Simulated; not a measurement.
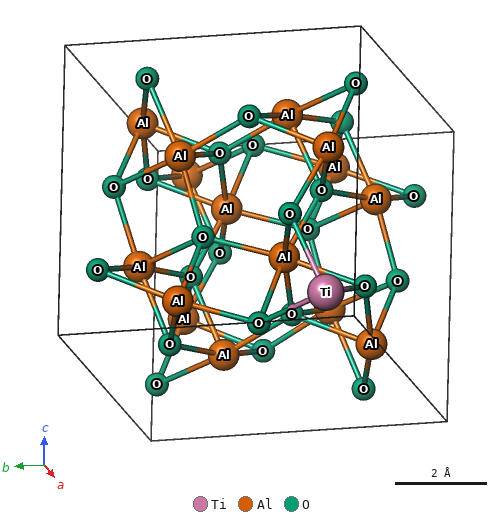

We look at a ball-and-stick model of the crystal from a general direction. The frame is the simulation cell; atoms at its boundary are shown with their periodic copies. Cell: a = 7.069 Å, b = 7.069 Å, c = 7.069 Å, α = 85.73°, β = 85.73°, γ = 85.73°.

Notes on the structure:

The material is TiAl$_{15}$O$_{24}$. The lattice is rhombohedral (trigonal R) and the space group R3 (No. 146). Cell content 1 Ti, 15 Al, 24 O; Z = 1. Ti sits among six O in a distorted octahedral arrangement at about 1.9 to 2.1 Å. About every Al there are six O in a distorted octahedral arrangement at about 1.8 to 2.0 Å. Not all metal-metal contacts are counted. Counting contacts within bonding distance, the coordination numbers are O 4. Not all metal-metal contacts are counted. The bonds build a three-dimensional framework.

The model was built from a structure listed in the Materials Project, repeated into a supercell with a point defect put in. The atoms were relaxed in a fixed cell with DFT PBE, scalar-relativistic, plane waves, PAW.

The PBE relaxation behind this (40 atoms in its input) took 20 s on 8 threads of Arm Neoverse V1, with a peak memory of 0.83 GiB. Launch command: `dft run input.yaml --threads 8 --pin off --max-ram 16384MiB --backend cpu --events-out ev --progress --plain --runs-dir out`. The host was shared, so the time is rough. The program was a development build.
